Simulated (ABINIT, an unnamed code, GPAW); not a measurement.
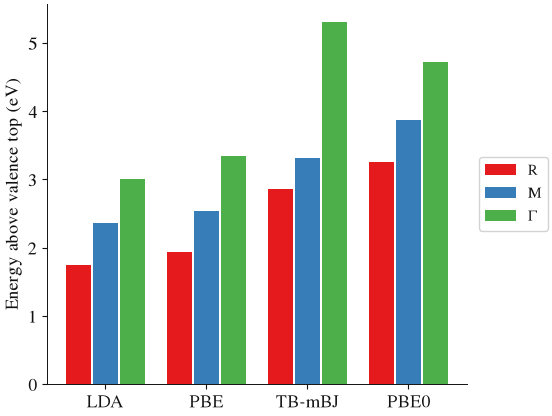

Lowest conduction level at each named k point, counted from the valence-band top at R, by several methods on one cell of cubic perovskite-type CsPbCl$_{3}$, space group Pm-3m (No. 221), 5 atoms in the cell; cubic a = 5.605 Å. All runs are without spin-orbit coupling and carry no moments.

| method | program | R (eV) | M (eV) | Γ (eV) |
| --- | --- | --- | --- | --- |
| LDA | ABINIT | 1.74 | 2.36 | 3.00 |
| PBE | ABINIT | 1.94 | 2.53 | 3.34 |
| TB-mBJ | GPAW | 2.86 | 3.32 | 5.31 |
| PBE0 | unnamed code | 3.25 | 3.87 | 4.72 |

**One method is left out: HSE06. Predict its row. It was run as: HSE06, unnamed-code PAW, 4×4×4 k mesh, 420 eV cutoff, Fermi-Dirac smearing of 0.05 eV (unnamed code).**

HSE06 screens off the long-range part of PBE0's exact exchange, so it lies between PBE and PBE0, here 0.65 eV under PBE0 at R. HSE06 gives 2.60 eV at R, 3.21 eV at M and 4.05 eV at Γ, which is +0.66 eV from PBE at R.

**How do the methods rank at R?**

From low to high: LDA 1.74, PBE 1.94, HSE06 2.60, TB-mBJ 2.86, PBE0 3.25 eV.

**Do the methods agree on which of these conduction levels is lowest?**

Yes: all put it at R.

Settings. LDA: JTH PAW LDA v2.0, 6×6×6 k mesh, 680 eV cutoff, Fermi-Dirac smearing of 0.05 eV (ABINIT). PBE: JTH PAW PBE v2.0, 6×6×6 k mesh, 680 eV cutoff, Fermi-Dirac smearing of 0.05 eV (ABINIT 10.8.3 (patched build)). TB-mBJ: GPAW PAW data sets for LDA (gpaw-data 1.2.1), 4×4×4 k mesh, 600 eV cutoff, Fermi-Dirac smearing of 0.05 eV (GPAW). PBE0: unnamed-code PAW, 4×4×4 k mesh, 420 eV cutoff, Fermi-Dirac smearing of 0.05 eV (unnamed code).

These are five of the 19 methods that were run on this cell. The runs come from different programs and meshes, which adds differences of its own. Spin-orbit coupling is left out, which matters for Pb. CsPbCl3 is cubic only at high temperature; at room temperature it is distorted. HSE06, TB-mBJ and PBE0: the PAW data sets were made with another functional. TB-mBJ: this is a model potential built to give gaps, with no total energy.

Wall-clock times with 5 atoms in the input: PBE0 band structure in the unnamed code, 71 s on one NVIDIA H100 GPU, with 2 threads; HSE06 band structure in the unnamed code, 95 s on one NVIDIA H100 GPU, with 2 threads. Each time covers all that its run computed. The hosts were shared with other jobs. The unnamed code was a development build.
